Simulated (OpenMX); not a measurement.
**Energy of TaS2 along an even scaling of the cell**

System: TaS2 (P-3m1, 3 atoms in the cell).
Method: Kohn-Sham DFT of a periodic cell, LDA, OpenMX 2013 LDA set, no spin polarisation (OpenMX 3.8.5).

The 7 runs differ only in the geometry, by an even scaling of the cell at fixed fractional positions. The structure derives from an entry of the Crystallography Open Database.

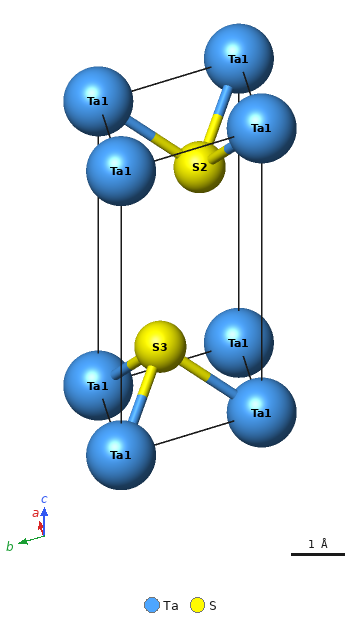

Figure 1. The structure of run 4 (ball-and-stick view of the cell of the calculation, seen at an oblique angle; atoms are numbered from 1 in the order of the input). An atom can appear more than once, as a periodic image.

### Input of run 4
```
System.CurrrentDirectory             ./
System.Name                          TaS2
DATA.PATH                            ./DFT_DATA13
level.of.stdout                      1
level.of.fileout                     0
Species.Number                       2
<Definition.of.Atomic.Species
  Ta  Ta7.0-s3p2d2f1         Ta_CA13
  S   S7.0-s2p2d1f1          S_CA13
Definition.of.Atomic.Species>

Atoms.Number                         3
Atoms.SpeciesAndCoordinates.Unit     FRAC
<Atoms.SpeciesAndCoordinates
    1  Ta    0.0000000000    0.0000000000    0.0000000000   6.500  6.500
    2  S     0.6666666667    0.3333333333    0.7500000000   3.000  3.000
    3  S     0.3333333333    0.6666666667    0.2500000000   3.000  3.000
Atoms.SpeciesAndCoordinates>

Atoms.UnitVectors.Unit               Ang
<Atoms.UnitVectors
     3.3500000000    0.0000000000    0.0000000000
    -1.6750000000    2.9011851027    0.0000000000
     0.0000000000    0.0000000000    5.8600000000
Atoms.UnitVectors>

scf.XcType                           LDA
scf.SpinPolarization                 off
scf.ElectronicTemperature            580.226
scf.energycutoff                     400.0
scf.maxIter                          100
scf.EigenvalueSolver                 band
scf.Kgrid                            9 9 5
scf.Mixing.Type                      rmm-diisk
scf.Init.Mixing.Weight               0.05
scf.Min.Mixing.Weight                0.001
scf.Max.Mixing.Weight                0.3
scf.Mixing.History                   25
scf.Mixing.StartPulay                8
scf.criterion                        1.0e-8
scf.stress.tensor                    on
MD.Type                              nomd
Band.dispersion                      on
Band.Nkpath                          9
<Band.kpath
    9   0.000000  0.000000  0.000000    0.500000  0.000000  0.000000  G M
    5   0.500000  0.000000  0.000000    0.333333  0.333333  0.000000  M K
   10   0.333333  0.333333  0.000000    0.000000  0.000000  0.000000  K G
    4   0.000000  0.000000  0.000000    0.000000  0.000000  0.500000  G A
    9   0.000000  0.000000  0.500000    0.500000  0.000000  0.500000  A L
    5   0.500000  0.000000  0.500000    0.333333  0.333333  0.500000  L H
   10   0.333333  0.333333  0.500000    0.000000  0.000000  0.500000  H A
    4   0.500000  0.000000  0.500000    0.500000  0.000000  0.000000  L M
    4   0.333333  0.333333  0.000000    0.333333  0.333333  0.500000  K H
Band.kpath>
```

Command:
```bash
openmx TaS2.dat -nt 1 > TaS2.std
```

Run 2 has the same physical settings and fractional positions; its lattice vectors (Å) are:
```
   3.304724    0.000000    0.000000
  -1.652362    2.861975    0.000000
   0.000000    0.000000    5.780801
```

### Results, with one run withheld

```tsv
run	volume per atom (Å³)	free energy per atom, from the lowest run given (meV)
1	17.845	46.71
2	18.225	?
3	18.605	8.30
4	18.984	0.75
5	19.364	0.00
6	19.744	5.35
7	20.123	16.25
```

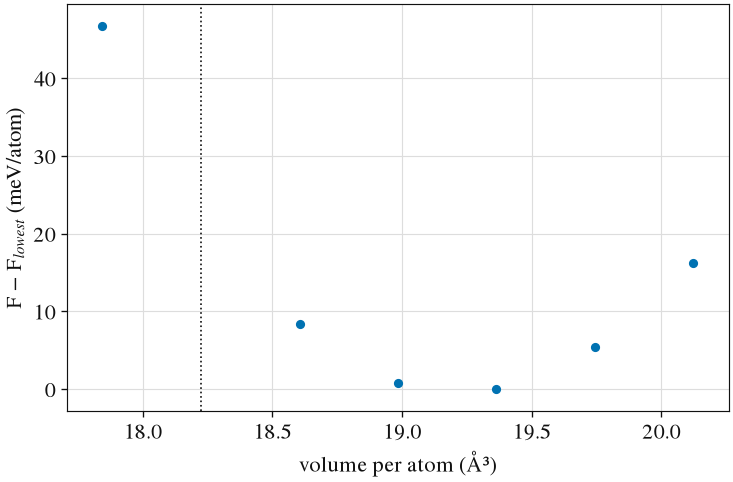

Figure 2. Free energy per atom of the runs given; the dotted line marks run 2.

What should run 2 give?

A cubic polynomial in V^(−2/3) (the Birch–Murnaghan form), fitted to the 6 runs given, misses them by at most 0.01 meV per atom. With x = V^(−2/3) − 0.14002 Å⁻², it reads F = −0.084993 + 1215.2 x + 9.4509e+05 x² + 2.224e+05 x³ (meV per atom). At run 2 it gives 23.35 meV per atom, and the run itself gives 23.36. The fit has its minimum at 19.218 Å³ per atom, where V d²F/dV² gives 136 GPa. Cell shape and fractional positions are held, so this is the stiffness under even scaling; the relaxed bulk modulus wasn't computed and can be far lower in a crystal of layers, chains or molecules like this one.

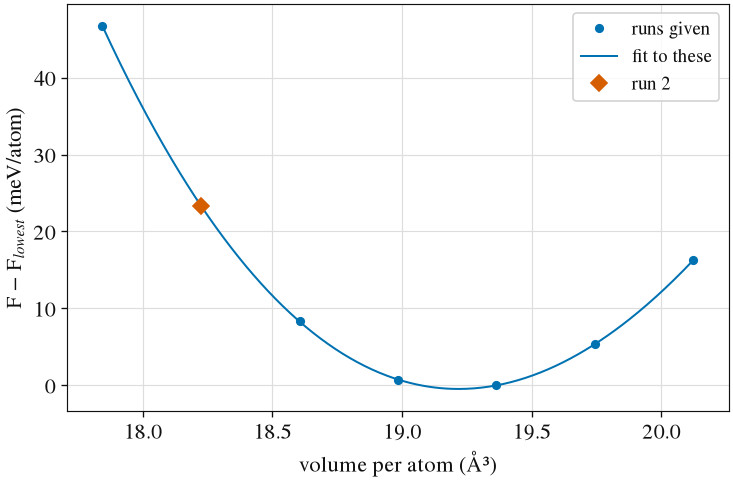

Figure 3. The fit and the withheld run.

### Some lines of the output (run 2)
```
[...]
  Cell_Volume =    368.965366330279 (Bohr^3)
        Total energy (Hartree) at MD = 1
   kloop=0
   kloop=1
   kloop=202
```

Notes: Spin–orbit coupling is left out, which matters for Ta. The cell holds an odd number of electrons but the run has no spin polarisation, so a band is left half filled. With a small basis of atomic orbitals these values can differ much from converged plane-wave results.

Wall time of the runs with 3 atoms in the input: LDA single point (6 runs), 8 to 8.8 min each; LDA band structure, 9.5 min. They ran on one thread of Intel Xeon at 2.5 GHz (Skylake/Cascade Lake). Each time covers all that its run computed. The hosts were shared with other jobs, which can slow a run.
